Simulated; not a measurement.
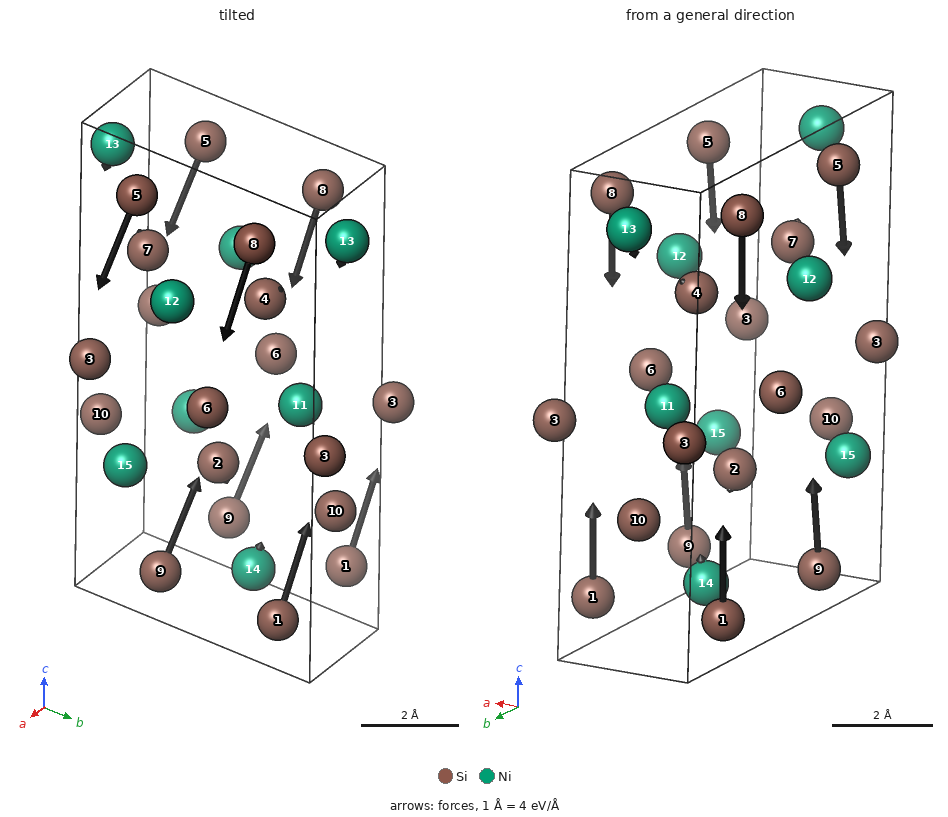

This spheres-only model is shown slightly off an axis and from a general direction. The cell (the run's own, in a reduced setting) is outlined; an atom on or near a face, edge or corner is repeated at each equivalent position. The arrows are the computed forces on the atoms.

System: Si$_{2}$Ni. Computational set-up: DFT PBE, scalar-relativistic, plane waves, PAW, a plane-wave cutoff of 420 eV, k-points about 0.14 Å⁻¹ apart, Gaussian smearing of 0.15 eV, no spin polarisation (a spin-restricted run, not always the ground state).

Are the atoms in equilibrium?

Answer. No. The atoms still feel forces of up to about 7 eV/Å, far above a usual threshold of 0.01 to 0.03 eV/Å.

Find the atom with the largest force.

Answer. Si1, Si5, Si8 and Si9, about 7 eV/Å.

It goes back to a structure as deposited in the Crystallography Open Database. The cell was then strained or its atoms displaced on purpose. It was run through an electronic-structure code as a DFT input.

Timing: the PBE single point behind this (15 atoms in its input) needed 2.8 min of wall time on 2 threads of Arm Neoverse V1, with a peak memory of 2.5 GiB. The host was shared, and the program was a development build.
